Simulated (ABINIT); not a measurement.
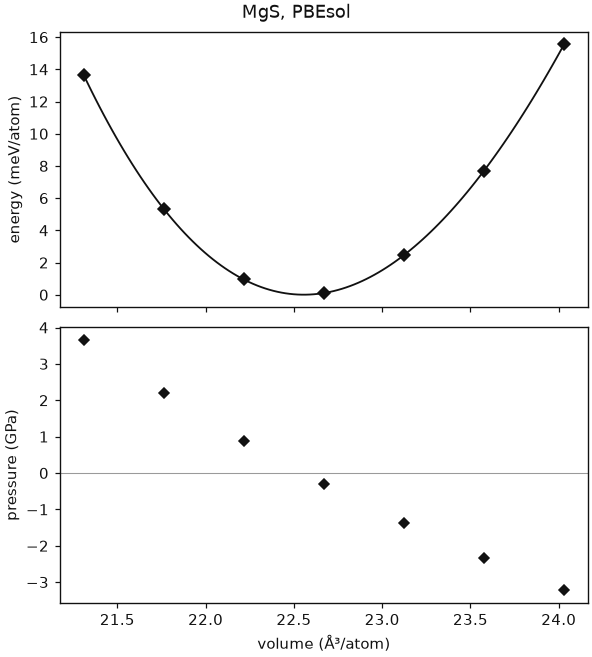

Plotted: energy and pressure against volume for MgS, space group P6_3mc (No. 186).

Structure:
```cif
data_structure
_symmetry_space_group_name_H-M 'P 1'
_symmetry_Int_Tables_number 1
_cell_length_a 4.0346
_cell_length_b 4.0346
_cell_length_c 6.4323
_cell_angle_alpha 90.000
_cell_angle_beta 90.000
_cell_angle_gamma 120.000
_cell_volume 90.68
loop_
_atom_site_label
_atom_site_type_symbol
_atom_site_fract_x
_atom_site_fract_y
_atom_site_fract_z
_atom_site_occupancy
S1 S 0.66667 0.33333 0.87924 1
S2 S 0.33333 0.66667 0.37924 1
Mg1 Mg 0.33333 0.66667 0.99575 1
Mg2 Mg 0.66667 0.33333 0.49575 1
```

Method: plane-wave DFT, no spin polarisation; energies at scaled volumes of the given cell, shape and fractions fixed, counted from the fit's minimum, third-order Birch-Murnaghan fit (ABINIT 10.8.3). Level: PBEsol.

- k mesh: 8×8×4
- occupations: Fermi–Dirac
- smearing width: 0.05 eV
- potentials: PseudoDojo NC SR PBEsol v0.4.1 standard
- wave cutoff: 1143 eV

> Give the fitted equation-of-state parameters.

A third-order Birch–Murnaghan fit gives V0 = 22.56 Å³/atom, B0 = 57.6 GPa and B′ = 4.1.

> What does the pressure do across the range?

It falls from 3.66 GPa at volume 21.31 Å³/atom to −3.22 GPa at 24.03 Å³/atom, and changes sign near 22.56 Å³/atom.

Caveats: pressures at fixed basis lie under the slope of the energies; the atomic fractions, and in a volume scan the shape, are frozen while scaling, which makes layered, chain and framework solids too stiff.

The computed values:

```
volume (Å³/atom)  energy (meV/atom)  pressure (GPa)
           21.31              13.65            3.66
           21.76               5.33            2.21
           22.22               0.95            0.89
           22.67               0.10           -0.30
           23.12               2.46           -1.38
           23.58               7.70           -2.35
           24.03              15.55           -3.22
```

Run time: the PBEsol equation of state behind this (4 atoms in its input) took 4.8 min of wall time on 4 MPI ranks of Intel Xeon Platinum 8488C (Sapphire Rapids). Command: `mpirun --bind-to none -np 4 abinit run.abi > log 2>&1`. The host was shared, so the time is rough.
